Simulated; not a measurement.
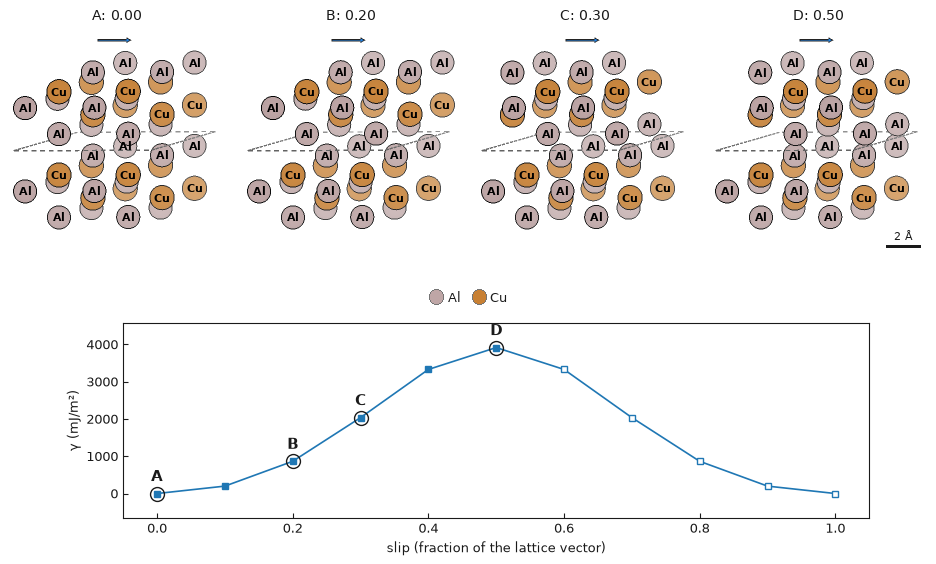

Energy scan for crystalline Al$_{3}$Cu$_{2}$ (P-3m1), in which the crystal above a cut along the (0 0 1) plane of the conventional cell (between a plane of Al below and one of Al above, 1.48 Å apart) is slid rigidly by fractions of an in-plane lattice vector 4.10 Å long (a generalised stacking fault). One cut stands in each cell, which starts 10.0 Å high; nothing is relaxed, and the dashed outline marks the cut, the arrow on top the direction of slip. The lettered frames are marked on the plot. Hollow markers are points alike by symmetry, not computed again. Style: spheres-only. Shown: the layers on both sides of the cut, from the side, nearly along the cut plane.

Theory: DFT PBEsol, scalar-relativistic, plane waves, PAW. Settings: plane-wave cutoff 420 eV; k-point mesh 13 × 13 × 5; occupations gaussian; smearing width 0.15 eV; no spin polarisation. Energies (free energies at the smearing named) are counted from the relaxed crystal.

> Describe the profile.

The curve starts and ends at zero, since a full lattice vector restores the crystal. Its highest computed point is 3916 mJ/m² at slip 0.50, which the unstable stacking-fault energy of this rigid path equals or slightly exceeds. No local minimum shows among the points, so there is no metastable fault on this line. The path is symmetric about half-way. Relaxation across the fault would lower the values.

The computed points:

```csv
slip (fraction of the lattice vector),γ (mJ/m²)
0.00,0
0.10,199
0.20,864
0.30,2036
0.40,3329
0.50,3916
0.60,3329
0.70,2036
0.80,864
0.90,199
1.00,0
```

Points that are alike by symmetry were computed once.

Time and hardware: 6 of the runs behind this (PBEsol single point; inputs of 10 atoms) needed 14 to 66 s of wall time each (median 54 s), on 2 threads of Intel Xeon 6975P-C (Granite Rapids). Launch command: `dft run input.yaml --threads 2 --pin off --max-ram 5120MiB --backend cpu --events-out ev --progress --plain --runs-dir out`. The hosts were shared, and the program was a development build.
